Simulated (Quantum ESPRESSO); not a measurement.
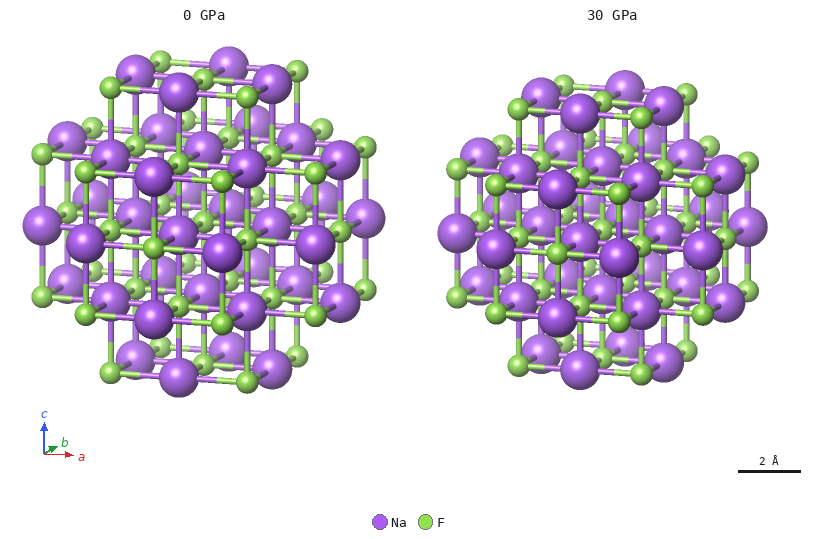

Crystalline NaF (set up in Fm-3m), relaxed (cell and atoms) at several target pressures. The picture shows the first and the last member. The picture is a ball-and-stick view of the conventional cell (4 times the calculation's cell), seen slightly off an axis. Lengths and directions refer to the drawn axes.

Computed with Quantum ESPRESSO 7.5: PBE, SSSP 1.3 efficiency PBE. Settings: plane-wave cutoff 857.2 eV; k-point mesh 10 × 10 × 10; occupations fermi-dirac; smearing width 0.05 eV; no spin polarisation.

| pressure (GPa) | volume (Å³/atom) | a (Å) |
| --- | --- | --- |
| 0 | 13.115 | 4.716 |
| 2 | ? | ? |
| 5 | 11.978 | 4.576 |
| 10 | 11.222 | 4.478 |
| 20 | 10.213 | 4.339 |
| 30 | 9.534 | 4.241 |

### Fill in the missing row.

Murnaghan's form V = V₀(1 + B′P/B₀)^(−1/B′), with V₀ = 13.115 Å³ from the row at zero pressure, fits the other rows with B₀ = 45.8 GPa and B′ = 4.09 (largest miss 0.005 Å³). At 2 GPa it gives 13.115 × (1 + 4.09 × 2/45.8)^(−1/4.09) = 12.599 Å³ per atom. The calculation gives 12.590 Å³/atom (a = 4.653 Å). The estimate is 0.009 Å³/atom too high. From the first member to the last: Na–Na 3.335 → 2.999 Å, F–Na 2.358 → 2.120 Å.

The whole series:

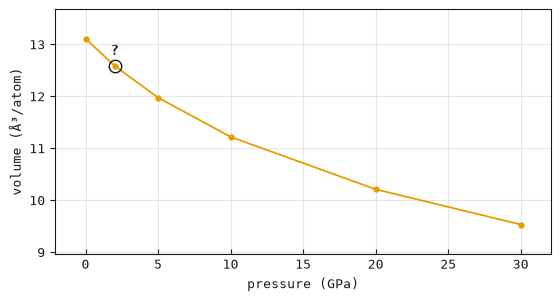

Whether another phase lies lower wasn't checked.

Timing: 6 timed runs behind this (PBE cell relaxation; inputs of 2 atoms) took 49 to 76 s of wall time each (median 65 s), on one thread of Arm Neoverse V1. Launch command: `OMP_NUM_THREADS=1 pw.x -in pw.in > pw.out`. The hosts were shared with other jobs, which can slow a run.
